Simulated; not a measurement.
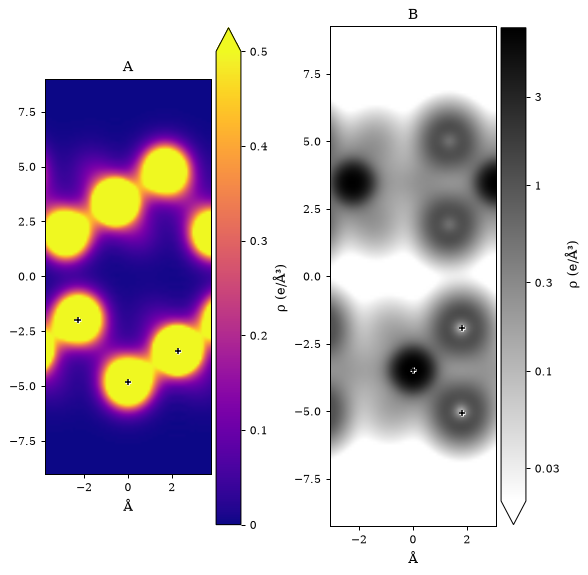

The valence electron density of 2 systems, each on a plane through atoms (crosses mark nuclei in the plane).

The calculation used DFT PBE+D3(BJ), scalar-relativistic, plane waves, PAW.

System 1: Te2Pt (slab), the (110) plane of the calculation cell, a cut from vacuum to vacuum. A point of a scan over the structure, not its minimum; PAW files of the earlier set (soft_1).

System 2: MoS2 (slab), the (110) plane of the calculation cell, a cut from vacuum to vacuum. A point of a scan over the structure, not its minimum; computed without spin polarisation; PAW files of the earlier set (soft_1).

Match each panel to its system.

Panel A is system 1, Te2Pt: the plane holds Te and Pt. Te–Pt (2.69 Å): ρ at the midpoint is about 0.49 e/Å³. Panel B is system 2, MoS2: the plane holds Mo and S. Mo–S (2.40 Å): ρ at the midpoint is about 0.61 e/Å³.

Timing: of two timed runs behind this (PBE+D3(BJ) single point; inputs of 6 atoms), the shorter needed 21 s of wall time and the longer 1.8 min, on 2 threads of Arm Neoverse N1 or Arm Neoverse V2. The hosts were shared, and the program was a development build.
